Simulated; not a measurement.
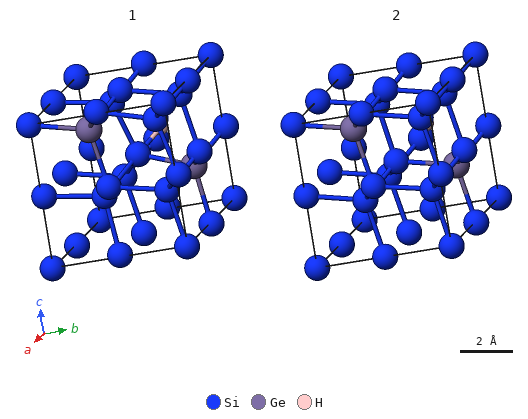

Two geometries of a defect cell of composition Si14Ge2H (cell charge −1), drawn at one scale. One is the start of a relaxation, the other its converged end. The picture is a ball-and-stick view of the cell of the calculation, reduced to other axes (origin shifted), seen slightly off an axis. Lengths and directions refer to the drawn axes.

The calculation used DFT PBE, scalar-relativistic, plane waves, PAW. Settings: plane-wave cutoff 420 eV; k-point mesh 3 × 3 × 3; occupations gaussian; smearing width 0.02 eV; no spin polarisation; atoms relaxed in a fixed cell; force threshold 0.02 eV/Å; at most 60 steps.

Which of the two is the end point?

Structure 1 is the relaxed one. Case: H interstitial, charge -1, atoms relaxed. The energy falls by 0.177 eV per cell of the calculation in 10 geometry steps. Largest force component: 0.42 eV/Å at the start, 0.0071 eV/Å at the end. A Si atom moves most: 0.43 Å along [−3 1 1]. By element the largest moves are Si 0.43 Å, H 0.18 Å, Ge 0.09 Å. The cell doesn't change. Among the contacts that change: H–Si 2.268 → 1.662 Å, Si–Si 2.373 → 2.567 Å, Si–Si 2.373 → 2.337 Å, Ge–Si 2.409 → 2.380 Å. New near contacts form, among them: H–Si (2.27 → 1.66 Å). Bond angles that change, for instance: Si–Ge–Si 109.5° → 98.7°, Si–Si–Ge 108.8° → 98.3°, Si–Si–Si 110.1° → 99.9°.

Limits of the set-up: the periodic images lie only 7.8 Å apart, so the values are limited by the cell's size; the cell is charged, on a uniform background, and energies carry no finite-size correction.

Run time: the PBE relaxation behind this (17 atoms in its input) took 59 s on 4 threads of virtual AMD Turin (Zen 5), with a peak memory of 0.95 GiB. The command was `dft run input.yaml --threads 4 --pin off --max-ram 10240MiB --backend cpu --events-out ev --progress --plain --runs-dir out`. The host was shared with other jobs. The program was a development build.
